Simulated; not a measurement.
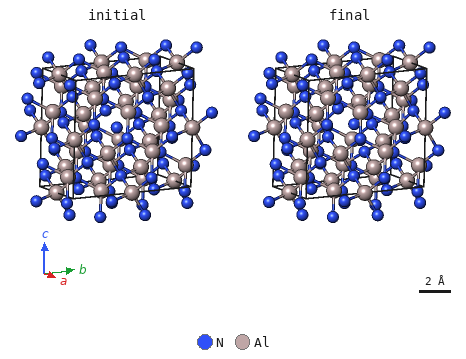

The structure of a defect cell of composition Al23N25 before (left) and after (right) a relaxation, at one scale.

Style: ball-and-stick. Shown: the cell of the calculation (origin shifted), slightly off an axis.

Case: N on a Al site (b), charge +0, atoms relaxed at the host's cell.

Theory: DFT PBE, scalar-relativistic, plane waves, PAW. (plane-wave cutoff 420 eV; k-point mesh 2 × 2 × 2; occupations gaussian; smearing width 0.01 eV; mesh shifted by (0.5, 0.5, 0.5); no spin polarisation; atoms relaxed in a fixed cell; force threshold 0.025 eV/Å; at most 45 steps)

Describe what moved and what it gained.

Over 11 accepted moves (13 points after the start) the energy falls by 0.612 eV per cell of the calculation. The largest force component goes from 0.44 to 0.012 eV/Å. The line search rejected the trial step at point 6 of the run, counted from 0. 1 step only repeated the SCF at the same geometry. The atom that moves furthest is an N atom (0.43 Å along [1 1 1]). By element the largest moves are N 0.43 Å, Al 0.13 Å. The cell stays as it was. Some distances before and after: N–N 1.915 → 1.282 Å, N–N 1.902 → 2.246 Å, Al–N 1.902 → 2.091 Å, Al–N 1.902 → 1.838 Å. New near contacts form, among them: N–N (1.91 → 1.28 Å). Among the angles between lasting bonds that change: Al–N–Al 110.7° → 118.2°, N–Al–N 108.2° → 115.6°, Al–N–Al 108.2° → 114.4°.

Limits of the set-up: the periodic images lie only 8.0 Å apart, so the values are limited by the cell's size.

Cost: a run of the PBE relaxation behind this (48 atoms in its input) took 1.9 min of wall time on 4 threads of Arm Neoverse V1, with a peak memory of 1 GiB. The command was `dft run input.yaml --threads 4 --pin off --max-ram 6144MiB --backend cpu --events-out ev --progress --plain --runs-dir out`. The machine was shared with other jobs. The program was a development build.
